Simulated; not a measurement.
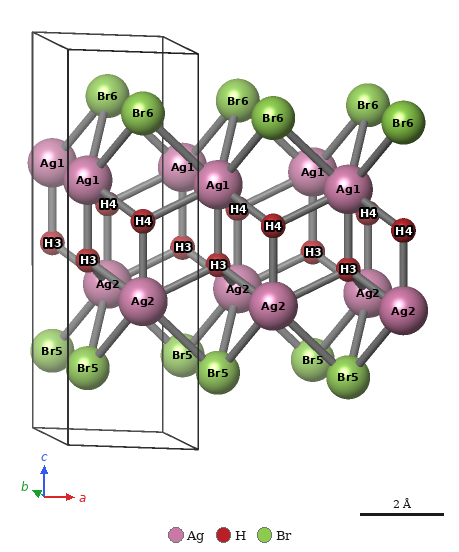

Reference structure: a symmetric starting cell of AgHBr (made from another compound by putting Ag in place of Zr). Style: ball-and-stick. Shown: the cell of the calculation, repeated 3 × 2 × 1 with one cell outlined, slightly off an axis.

All numbers below come from DFT PBEsol, scalar-relativistic, plane waves, PAW. (plane-wave cutoff 420 eV; k-point mesh 12 × 12 × 4; occupations gaussian; smearing width 0.1 eV; no spin polarisation)

Now this is done to it. All lengths are scaled by +1.0 % (volume +3.0 %), the atoms keeping their fractional coordinates. No relaxation follows. The starting cell wasn't computed here and needn't be at equilibrium, so the pressure needn't be due to the change alone.

> What does the calculation give for the changed structure?

The pressure is 8.5 GPa (not all of it need come from the change, since the unchanged cell can be under pressure at this level too). The principal stresses (compression positive) are 3.2 GPa along c and 11.2 GPa across it. The largest forces, 1.8 eV/Å, act on Ag1 and Ag2; on Ag1 it points along −c. Among the bonded contacts that change: Ag–Br 2.611 → 2.637 Å, Ag–H 2.056 → 2.077 Å, Ag–H 1.956 → 1.975 Å. The space group stays P-3m1 (No. 164).

The PBEsol single point behind this (6 atoms in its input) took 5.4 s of wall time on one thread (processor not recorded). Command: `dft run input.yaml --threads 1 --pin off --max-ram 1331MiB --backend cpu --events-out ev --progress --plain --runs-dir out`. The program was a development build.
